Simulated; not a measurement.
# A series of single points on Pt

System: Pt (2 atoms in the cell).
Method: DFT PBEsol, scalar-relativistic, plane waves, PAW, no spin polarisation.

The 5 runs differ only in the geometry, by a strain of the cell at fixed fractional positions. Against run 3, the strain is εzz = η. The structure derives from a Materials Project entry.

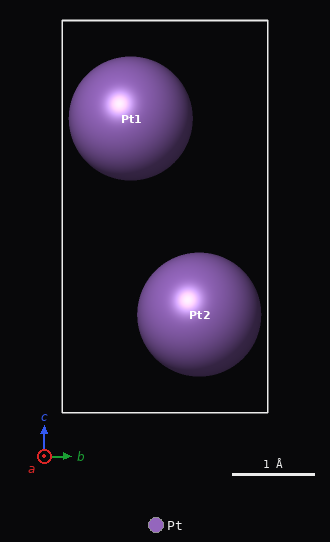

Figure 1. The structure of run 3 (spheres-only view of the cell of the calculation, along the a axis; atoms are numbered from 1 in the order of the input). An atom can appear more than once, as a periodic image.

## Input of run 3
```yaml
crystal:
  lattice:
    - [2.8986988966, 0.0, 0.0]
    - [-1.4493494483, 2.5103468823, 0.0]
    - [0.0, 0.0, 4.792134]
  atoms:
    - { symbol: Pt, position: [0.6666666667, 0.3333333333, 0.75] }
    - { symbol: Pt, position: [0.3333333333, 0.6666666667, 0.25] }
basis:
  ecutwfc: 420
kpoints:
  mp_grid: { grid: [18, 18, 10] }
hamiltonian:
  xc: pbesol
scf:
  occupations: { method: gaussian, width: 0.15 }
output:
  forces: true
  stress: true
  eigenvalues: true
```

Command:
```bash
dft run input.yaml --threads 1 --pin off --max-ram 2560MiB --backend cpu --events-out ev --progress --plain --runs-dir out
```

Run 4 differs from it as follows:
```diff
-    - [0.0, 0.0, 4.792134]
+    - [0.0, 0.0, 4.91193735]
```

## Results, with one run withheld

| run | strain parameter η (%) | free energy per atom, from the lowest run given (meV) | pressure (GPa) |
| --- | --- | --- | --- |
| 1 | −5.0000 | 0.00 | −19.28 |
| 2 | −2.5000 | 46.69 | −23.74 |
| 3 | 0.0000 | 105.69 | −27.21 |
| 4 | 2.5000 | ? | ? |
| 5 | 5.0000 | 251.93 | −31.79 |

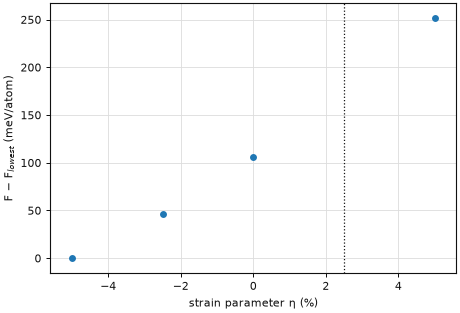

Figure 2. Free energy per atom of the runs given; the dotted line marks run 4.

Fit the runs given and predict run 4.

A quadratic polynomial in the coordinate, fitted to the 4 runs given, misses them by at most 0.63 meV per atom. With x = η + 0.6250, it reads F = 89.774 + 24.191 x + 0.8268 x² (meV per atom). At run 4 it gives 173.45 meV per atom, and the run itself gives 174.82. The fit has no minimum inside this range.

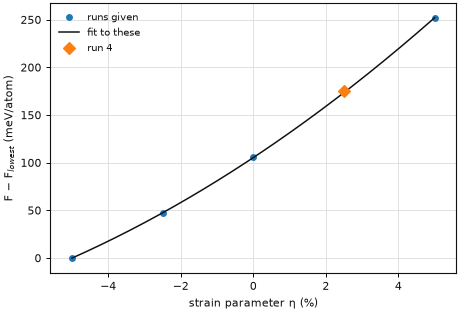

Figure 3. The fit and the withheld run.

## Output, shortened to warnings, some set-up lines, iterations and results (run 4)
```
Basis set: ecut = 420 eV, 701 PW (Γ), exchange–correlation on 40×40×72 points (8 copies of the dense FFT grid, shifted against one another)
Symmetry: 24 space group operations
k-points: 222 of 3240
Initial density: superposition of atomic densities (neutral atoms: chi_scale 0, normalization atom), corrected by the library's trained network
[...]
SCF iter   1: F=—  HF=-24766.920493 eV  |F-HF|=—  |Δ(HF+E_count)|=         —  Δρ=9.21e-3  dr2=2.25e-2  ethr=1.77e-3  ⟨swp⟩=4.7  Hψ=18106  notcnv=0
SCF iter   2: F=—  HF=-24766.916904 eV  |F-HF|=—  |Δ(HF+E_count)|=   3.59e-3  Δρ=4.39e-3  dr2=5.27e-3  ethr=6.25e-5  ⟨swp⟩=2.3  Hψ=8439  notcnv=0
SCF iter   3: F=—  HF=-24766.915594 eV  |F-HF|=—  |Δ(HF+E_count)|=   1.31e-3  Δρ=6.89e-4  dr2=1.01e-4  ethr=1.47e-5  ⟨swp⟩=2.0  Hψ=6868  notcnv=0
SCF iter   4: F=—  HF=-24766.915606 eV  |F-HF|=—  |Δ(HF+E_count)|=   1.15e-5  Δρ=1.17e-4  dr2=4.35e-6  ethr=2.79e-7  ⟨swp⟩=2.1  Hψ=7871  notcnv=0
SCF iter   5: F=—  HF=-24766.915605 eV  |F-HF|=—  |Δ(HF+E_count)|=   1.21e-6  Δρ=3.08e-5  dr2=2.42e-7  ethr=1.21e-8  ⟨swp⟩=1.4  Hψ=6185  notcnv=0
SCF iter   6: F=-24766.915605 eV  HF=-24766.915605 eV  |F-HF|=4.18e-9  |Δ(HF+E_count)|=   1.70e-8  Δρ=7.36e-6  dr2=1.60e-8  ethr=2.78e-10  ⟨swp⟩=4.1  Hψ=16557  notcnv=0
SCF 1 converged in 6 iterations: F = -24766.915605 eV  dr2 = 1.60e-8
SCF converged after 6 iterations
Free energy (F): -24766.915605 eV
Harris-Foulkes:  -24766.915605 eV  (|F-HF|=4.18e-9)
Internal energy: -24766.858633 eV  (E = F + TS)
E sigma→0 (E₀):  -24766.887119 eV
Entropy (-TS):   -0.056971 eV (-28.486 meV/atom)
Fermi energy:    18.381501 eV
--- Per-component energies (eV) ---
  E_band       = -410.700340
  E_kinetic    = 1265.619488
  E_local      = -3374.241655  (includes V_loc(G=0)·N_el)
  E_nonlocal   = 406.793017
  E_hartree    = 1235.205564
  E_xc         = -515.830002
  E_vxc        = -598.375644  (∫ρ·V_xc dr)
  E_paw        = -18632.065352  (= ΣΔE_a)
  E_vpaw       = -580.901521  (= ΣTr[D̂ρ^β])
  E_aug_tail   = 0.000370  (compensation charges beyond the density's cutoff)
  E_ewald      = -5152.914025
  E_core_change = 0.573962  (= ΣΔE_core)
  E_smearing   = -0.056971  (= −TS)
  E_closure    = -0.000000  (closes the sum)
  Σ components = -24766.915605   (vs F -24766.915605, Δ=0.00e0)
--- Forces (eV/Å), atoms counted from 1 ---
  atom   1  Pt    -0.00000000    -0.00000000     0.00000000
  atom   2  Pt     0.00000000     0.00000000     0.00000000
  max |Σ_I F_I| component: 0.00e0 eV/Å
--- Stress (GPa, compression-positive) ---
      -31.275510       0.000000       0.000000
        0.000000     -31.275510       0.000000
        0.000000       0.000000     -27.010320
  P = ⅓ Tr σ = -29.8538 GPa (-298.538 kbar)
```

Notes: Spin–orbit coupling is left out, which matters for Pt.

Run times: 5 timed runs behind this (PBEsol single point; inputs of 2 atoms) took 12 to 13 s of wall time each (median 12 s), on one thread of Intel Xeon at 2.5 GHz (Skylake/Cascade Lake). The hosts were shared, and the program was a development build.
